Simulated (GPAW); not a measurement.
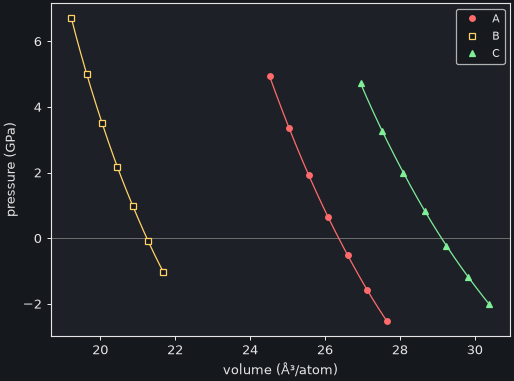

The figure shows the pressure against volume, with one curve for each compound, for AgCl, PbS and PbSe (all in space group Fm-3m (No. 225)). The labels are replaced by letters.

Calculation (GPAW 26.7.0): PAW DFT in plane waves, on a grid or in atomic orbitals, no spin polarisation; energies at scaled volumes of the given cell, shape and fractions fixed, counted from the fit's minimum, third-order Birch-Murnaghan fit. Level: SCAN.

- occupations: Fermi–Dirac
- smearing width: 0.05 eV
- potentials: GPAW PAW data sets (gpaw data 1.2.1)
- wave cutoff: 600 eV

Which letter stands for which compound?

Answer. A: PbS; B: AgCl; C: PbSe.

Keep in mind: the fit and the printed pressures may not fully agree, or the minimum may lie near the end of the range; spin-orbit coupling left out, heavy elements (PbS, PbSe).

Run times: 3 timed runs behind this (SCAN equation of state; inputs of 2 atoms) took 2.1 to 9.9 min of wall time each, on one thread of various Arm Neoverse and Intel Xeon processors. The hosts were shared with other jobs.
